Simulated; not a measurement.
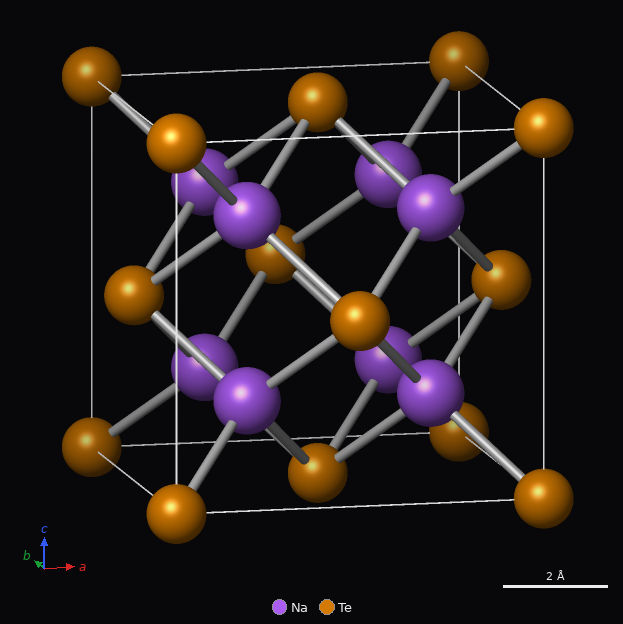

Structure drawing (ball-and-stick), viewed slightly off an axis. The parallelepiped is the conventional unit cell. Cell: a = 7.28 Å, b = 7.28 Å, c = 7.28 Å, α = 90.00°, β = 90.00°, γ = 90.00°.

It derives from a structure as deposited in the Crystallography Open Database, scaled to 100.7 % of the listed volume. The final geometry of a relaxation with DFT, PAW plane waves, r2SCAN is shown.

**State composition, symmetry and coordination.**

The material is Na2Te. The atoms follow space group Fm-3m (No. 225); the Bravais lattice is face-centred cubic. The arrangement is known as antifluorite. Atoms per cell: 12 (8 Na, 4 Te). Na is linked to four Te in a tetrahedral arrangement at about 3.2 Å. Te is coordinated by eight Na in a cubic arrangement at about 3.2 Å. The bonds build a three-dimensional framework.

Method used: DFT, PAW plane waves, r2SCAN. It ran with a basis cut at 500 eV, k-points about 0.25 Å⁻¹ apart, Fermi-Dirac smearing of 0.018 eV, no spin polarisation.

**Is it conducting or gapped at this level?**

A semiconductor at this level, with a gap of 2.67 eV on the k-mesh.

**What charge does Bader's analysis assign to each element?**

Na +0.83 e; Te -1.65 e.

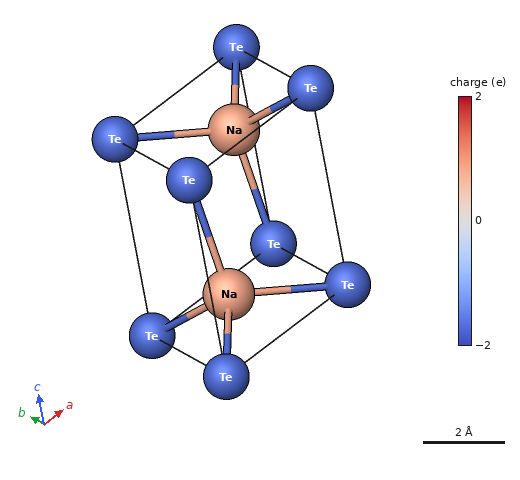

The atoms coloured by those charges. The run's cell of 3 atoms is drawn, so axes and origin can differ from the first picture.

**Has the structure come to rest?**

Yes. All forces vanish to within 0.01 eV/Å. The pressure is 0.0 GPa, close to zero.

Time and hardware: the run behind this (3 atoms in its input) took 20 s of wall time on 2 threads of Arm Neoverse V2. Launch command: `dft run input.yaml --threads 2 --pin off --max-ram 3584MiB --backend cpu --events-out ev --progress --plain --runs-dir out`. The host was shared, and the program was a development build.
